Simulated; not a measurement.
# Single-point calculation of BaO

System: BaO (Fm-3m, 2 atoms in the cell).
Method: DFT, PBEsol, plane waves, PAW, no spin polarisation.

The structure derives from an entry of the Crystallography Open Database. The geometry comes from this level: r2SCAN. Figures and captions count atoms from 1; the log counts them from 0 in places.

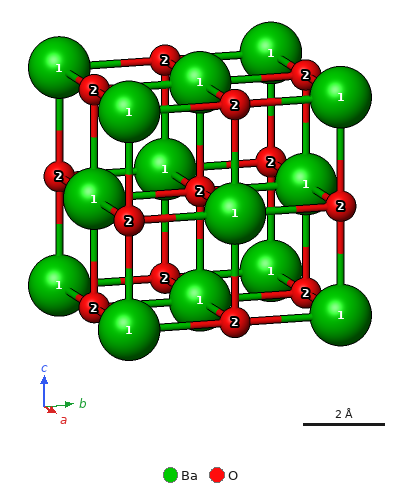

*The structure (ball-and-stick view of the cell 4 times as large as that of the calculation, set on its symmetry axes, seen slightly off an axis; atoms are numbered from 1 in the order of the input).*

Near neighbours in the crystal (not all of them lie inside the picture): Ba has 6 O at 2.77 Å; O has 6 Ba at 2.77 Å.

**The input**
```yaml
crystal:
  lattice:
    - [0.0, 2.7719428467, 2.7719428467]
    - [2.7719428467, 0.0, 2.7719428467]
    - [2.7719428467, 2.7719428467, 0.0]
  atoms:
    - { symbol: Ba, position: [0.0, 0.0, 0.0] }
    - { symbol: O, position: [0.5, 0.5, 0.5] }
kpoints:
  mp_grid: { grid: [6, 6, 6] }
hamiltonian:
  xc: pbesol
scf:
  occupations: { method: fixed }
  n_extra_bands: 4
output:
  forces: true
  stress: true
  eigenvalues: true
  write_density: true
  write_potential: true
  elf: true
  volumetric_format: npy
```

Command:
```bash
dft run input.yaml --threads 4 --pin off --max-ram 3686MiB --backend cpu --events-out ev --progress --plain --runs-dir out
```

**Log**
```
scf.n_extra_bands = 4 over 8 filled bands (N_el = 16.0): the run solves 12 bands
Engine: dft, aarch64-unknown-linux-gnu
Pseudopotentials: kind: paw
Pseudopotential: Ba, paw, valence charge 10, recommended cutoff 420 eV (normal), Ba.paw
Pseudopotential: O, paw, valence charge 6, recommended cutoff 420 eV (normal), O.paw
Functional definition: PBEsol
  exchange = pbesol_x
  correlation = pbesol_c
Crystal: 2 atoms, lattice volume = 42.597 Å³
Basis set: ecut = 420 eV, 869 PW (Γ), exchange–correlation on 54×54×54 points (8 copies of the dense FFT grid, shifted against one another)
Bands: 12, of which v1, the nominal top of the filled ones, is band 8 counted from 1 (7 counted from 0)
Symmetry: 48 space group operations
Space group: Fm-3m (ITA 225), of the structure as read, at distance tolerance 3.5e-5 Å
k-points: 16 of 216
Non-local potential: Ba, projectors of the file, l = 0: 3, l = 1: 2, l = 2: 2, l = 3: 2
Non-local potential: O, projectors of the file, l = 0: 2, l = 1: 2, l = 2: 1
PAW form: soft (Blöchl's): semilocal exchange-correlation on the pseudo side does not see the compensation charge
PAW frozen core: Ba, regenerated for the run's functional, and the local potential with it (the file was generated under x = pbe(κ = 0.804, μ = 0.2195149727645171), c = pbe(β = 0.06672455060314922))
PAW frozen core: O, regenerated for the run's functional, and the local potential with it (the file was generated under x = pbe(κ = 0.804, μ = 0.2195149727645171), c = pbe(β = 0.06672455060314922))
PAW one-centre angular grid: Ba, 194 points (default); XC on 64 Gauss nodes
PAW one-centre angular grid: O, 110 points (default); XC on 64 Gauss nodes
Initial density: superposition of atomic densities (neutral atoms: chi_scale 0, normalization atom), corrected by the library's trained network
Initial wavefunctions: pseudopotential atomic-orbital guess
Functional: x = pbesol(κ = 0.804, μ = 0.12345679012345678), c = pbesol(β = 0.046)
SCF iter   1: F=—  HF=-6426.098159 eV  |F-HF|=—  |Δ(HF+E_count)|=         —  Δρ=1.38e-2  dr2=8.20e-2  ethr=1.77e-3  ⟨swp⟩=5.0  Hψ=1105  notcnv=0  defer=24
preconditioner: auto → none  [insulator: Δε(μ)=1.716 eV  Ē_g=13.085 eV  n_scr=14 (ndim 8)  ℏωp=21.3 eV  f_vac=0.000  ε∞_Penn≈3.6]
SCF iter   2: F=—  HF=-6426.101911 eV  |F-HF|=—  |Δ(HF+E_count)|=   3.75e-3  Δρ=1.60e-2  dr2=1.04e-1  ethr=5.13e-4  ⟨swp⟩=2.4  Hψ=476  notcnv=0  defer=28
SCF iter   3: F=—  HF=-6426.080163 eV  |F-HF|=—  |Δ(HF+E_count)|=   2.17e-2  Δρ=1.56e-3  dr2=7.75e-4  ethr=5.13e-4  ⟨swp⟩=2.3  Hψ=275  notcnv=0  defer=28
SCF iter   4: F=—  HF=-6426.080116 eV  |F-HF|=—  |Δ(HF+E_count)|=   4.70e-5  Δρ=5.44e-4  dr2=9.65e-5  ethr=4.84e-6  ⟨swp⟩=2.8  Hψ=315  notcnv=0  defer=29
SCF iter   5: F=—  HF=-6426.080097 eV  |F-HF|=—  |Δ(HF+E_count)|=   1.86e-5  Δρ=3.78e-5  dr2=6.33e-7  ethr=6.03e-7  ⟨swp⟩=2.0  Hψ=240  notcnv=0  defer=25
SCF iter   6: F=-6426.080097 eV  HF=-6426.080097 eV  |F-HF|=1.57e-9  |Δ(HF+E_count)|=   2.05e-7  Δρ=2.48e-6  dr2=1.75e-9  ethr=6.25e-10  ⟨swp⟩=12.0  Hψ=1915  notcnv=0
SCF 1 converged in 6 iterations: F = -6426.080097 eV  dr2 = 1.75e-9
  greatest PAW one-centre occupation: 0.955 electrons in one spin orbital (limit 2), on the Ba atom at site 0 (counted from 0), in its partial waves of l = 0
```

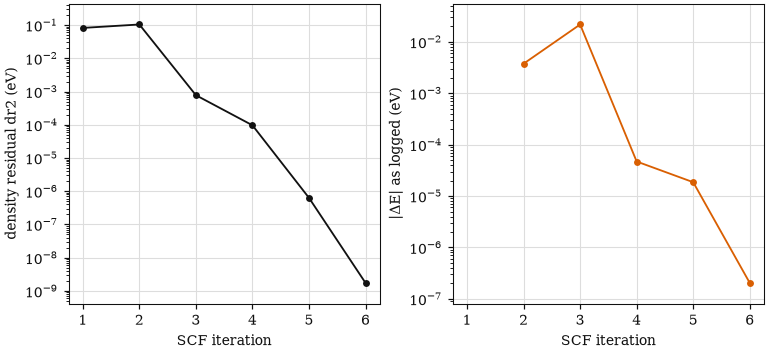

*Convergence of the self-consistent field: density residual dr2 and size of the energy change against the SCF iteration.*

The residual falls almost steadily, with no more than small rises.

```
SCF converged after 6 iterations
Free energy (F): -6426.080097 eV
Harris-Foulkes:  -6426.080097 eV  (|F-HF|=1.57e-9)
Internal energy: -6426.080097 eV  (E = F + TS)
E sigma→0 (E₀):  -6426.080097 eV
Fermi energy:    8.377598 eV
--- Per-component energies (eV) ---
  E_band       = -17.398727
  E_kinetic    = 343.687847
  E_local      = -562.238879  (includes V_loc(G=0)·N_el)
  E_nonlocal   = 106.597818
  E_hartree    = 198.791350
  E_xc         = -241.264629
  E_vxc        = -231.111046  (∫ρ·V_xc dr)
  E_paw        = -5292.224296  (= ΣΔE_a)
  E_vpaw       = -71.919946  (= ΣTr[D̂ρ^β])
  E_aug_tail   = 0.002374  (compensation charges beyond the density's cutoff)
  E_ewald      = -979.618402
  E_core_change = 0.186721  (= ΣΔE_core)
  E_smearing   = -0.000000  (= −TS)
  E_closure    = 0.000000  (closes the sum)
  Σ components = -6426.080097   (vs F -6426.080097, Δ=0.00e0)
--- Forces (eV/Å), atoms counted from 1 ---
  atom   1  Ba    -0.00000000     0.00000000     0.00000000
  atom   2  O      0.00000000    -0.00000000    -0.00000000
  max |Σ_I F_I| component: 2.50e-29 eV/Å
--- Stress (GPa, compression-positive) ---
       -2.138051      -0.000000      -0.000000
        0.000000      -2.138051      -0.000000
        0.000000      -0.000000      -2.138051
  P = ⅓ Tr σ = -2.1381 GPa (-21.381 kbar)
--- Band table (eV; the first three rows and the last of 16) ---
  k-point 0: bands = ["-17.3720", "-6.5432", "-1.8717", "-1.8717", "-1.8717", "7.9247", "7.9247", "7.9247", "11.7858", "13.0786", "13.0786", "13.0786"]
  k-point 1: bands = ["-17.3094", "-6.7255", "-1.9381", "-1.9029", "-1.9029", "7.4097", "7.6265", "7.6265", "12.6566", "12.9898", "13.5405", "13.5405"]
  k-point 2: bands = ["-17.1794", "-7.0917", "-2.0584", "-1.9635", "-1.9635", "6.6627", "7.1163", "7.1163", "12.8758", "14.7035", "14.7035", "14.9786"]
  k-point 15: bands = ["-17.0388", "-6.8709", "-3.1750", "-2.7198", "-2.0796", "7.2774", "8.1083", "8.2537", "11.5566", "14.3243", "15.0527", "17.5887"]
```

**File rho_z.tsv**
```
# z_ang	rho[e/angstrom^3]
# format = dft-planar-average/11
# lattice	0.000000000	2.771942847	2.771942847
# lattice	2.771942847	0.000000000	2.771942847
# lattice	2.771942847	2.771942847	0.000000000
# sites	2
# site	56	0.000000000	0.000000000	0.000000000
# site	8	2.771942847	2.771942847	2.771942847
0.000000	3.824573e-1
0.145190	3.825530e-1
0.290379	3.817753e-1
0.435569	3.769637e-1
0.580758	3.637654e-1
0.725948	3.400223e-1
0.871138	3.100657e-1
1.016327	2.846886e-1
1.161517	2.774211e-1
1.306706	3.008936e-1
1.451896	3.589859e-1
1.597086	4.378826e-1
1.742275	5.108527e-1
1.887465	5.536369e-1
2.032654	5.536369e-1
2.177844	5.108527e-1
2.323034	4.378826e-1
2.468223	3.589859e-1
2.613413	3.008936e-1
2.758602	2.774211e-1
2.903792	2.846886e-1
3.048982	3.100657e-1
3.194171	3.400223e-1
3.339361	3.637654e-1
3.484550	3.769637e-1
3.629740	3.817753e-1
3.774930	3.825530e-1
```

**File v_z.tsv**
```
# z_ang	v_es[eV]	v_tot[eV]
# format = dft-planar-average/11
# xc	pbesol
# density_cutoff_ev	1680
# datasets	Ba=:simpson_from_first_knot:soft:shift=-1146388	O=:simpson_from_first_knot:soft:shift=-234619
# lattice	0.000000000	2.771942847	2.771942847
# lattice	2.771942847	0.000000000	2.771942847
# lattice	2.771942847	2.771942847	0.000000000
# sites	2
# site	56	0.000000000	0.000000000	0.000000000
# site	8	2.771942847	2.771942847	2.771942847
0.000000	-5.261101e-1	-1.151838e1
0.145190	-3.426636e-1	-1.128360e1
0.290379	1.897364e-1	-1.060887e1
0.435569	1.056981e0	-9.531692e0
0.580758	2.207325e0	-8.124856e0
0.725948	3.590218e0	-6.465788e0
0.871138	5.097831e0	-4.706866e0
1.016327	6.623209e0	-3.000361e0
1.161517	7.721707e0	-1.807300e0
1.306706	8.106437e0	-1.398168e0
1.451896	8.054110e0	-1.466889e0
1.597086	7.769856e0	-1.784089e0
1.742275	7.422686e0	-2.166040e0
1.887465	7.199407e0	-2.412946e0
2.032654	7.199407e0	-2.412946e0
2.177844	7.422686e0	-2.166040e0
2.323034	7.769856e0	-1.784089e0
2.468223	8.054110e0	-1.466889e0
2.613413	8.106437e0	-1.398168e0
2.758602	7.721707e0	-1.807300e0
2.903792	6.623209e0	-3.000361e0
3.048982	5.097831e0	-4.706866e0
3.194171	3.590218e0	-6.465788e0
3.339361	2.207325e0	-8.124856e0
3.484550	1.056981e0	-9.531692e0
3.629740	1.897364e-1	-1.060887e1
3.774930	-3.426636e-1	-1.128360e1
```

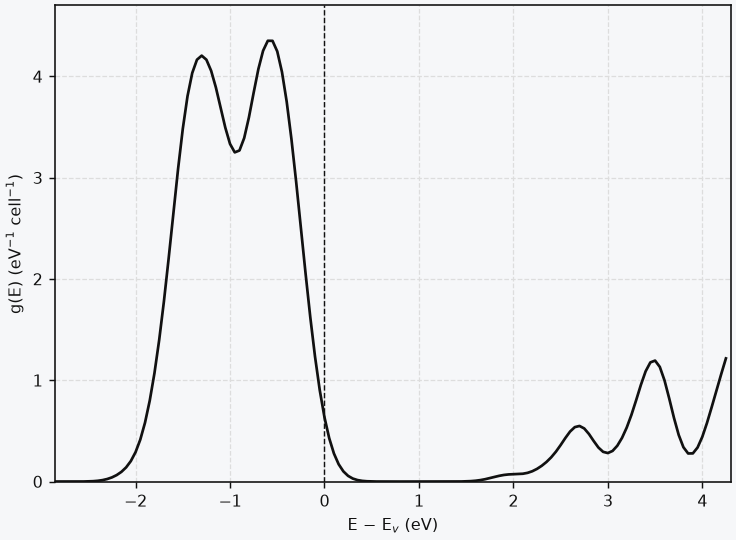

*Density of states (the curve is built from the levels of the k mesh with Gaussians 0.4 eV wide, which also blur the band edges), with energies from the valence-band top.*

There is a gap of 1.95 eV on the k-point mesh. Small ripples come from the finite k-point mesh.

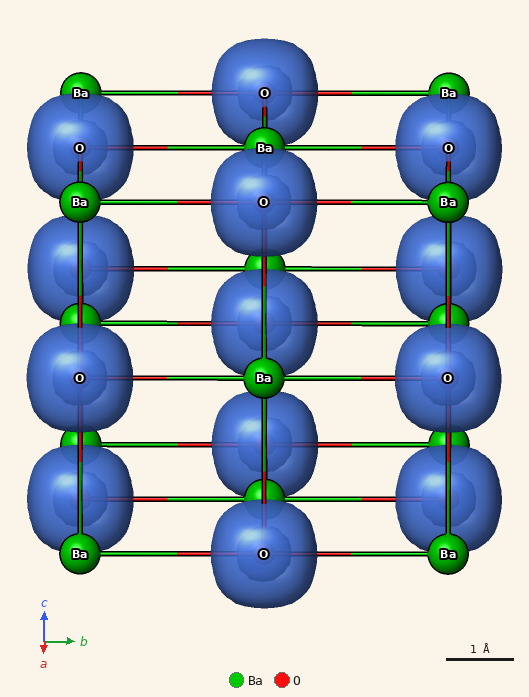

*Isosurface of the ELF at 0.75 (blue), seen at an oblique angle. Core shells and regions of very low density are left out. Sticks mark near contacts. The outline is the cell set on symmetry axes.*

Values along some short contacts: In a PAW calculation such maps are meaningful between the atoms, not at the nuclei.

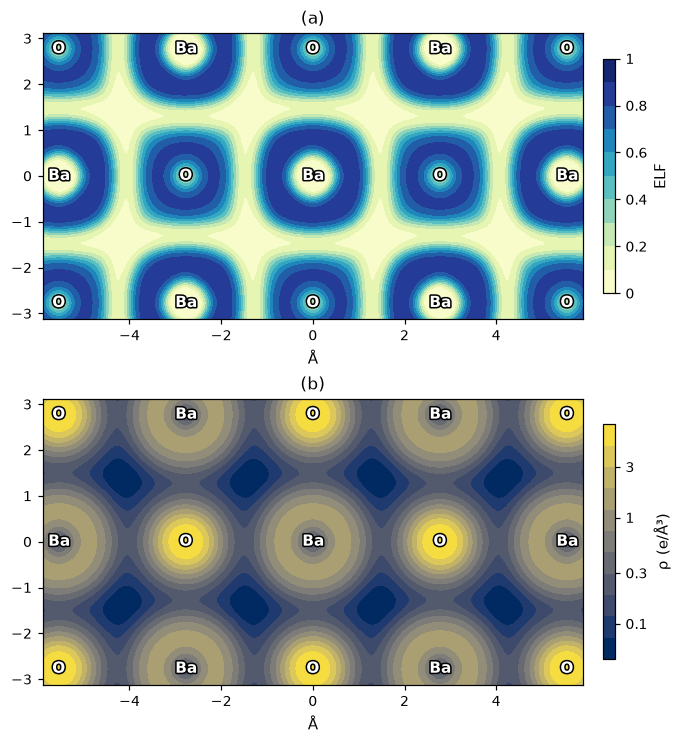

*(a) ELF; (b) valence charge density (pseudo) on the (100) plane of the conventional cell.*

Atoms in the plane: Ba and O. Ba–O (2.77 Å): ρ is about 0.23 e/Å³ halfway; the ELF is about 0.15 at the midpoint, as expected for two separate closed shells. Away from the nuclei the density in this plane falls to 0.05 e/Å³ at its lowest. The strong features right at Ba lie inside the PAW spheres (semicore, d or f shells) and say nothing about bonding.

**Summary**

```tsv
quantity	value
outcome	converged
space group (tolerance 0.01 Å)	Fm-3m (225)
electrons treated	16
free energy	−6426.0801 eV
Fermi energy	8.378 eV
gap on the k-point mesh	1.95 eV
pressure	−2.14 GPa
largest force (length of the vector)	under 0.001 eV/Å
hardware	4 threads of Arm Neoverse N1, 98 GiB of memory available, shared host
wall time	0.96 s (CPU time 2 s)
peak memory	0.34 GiB
```
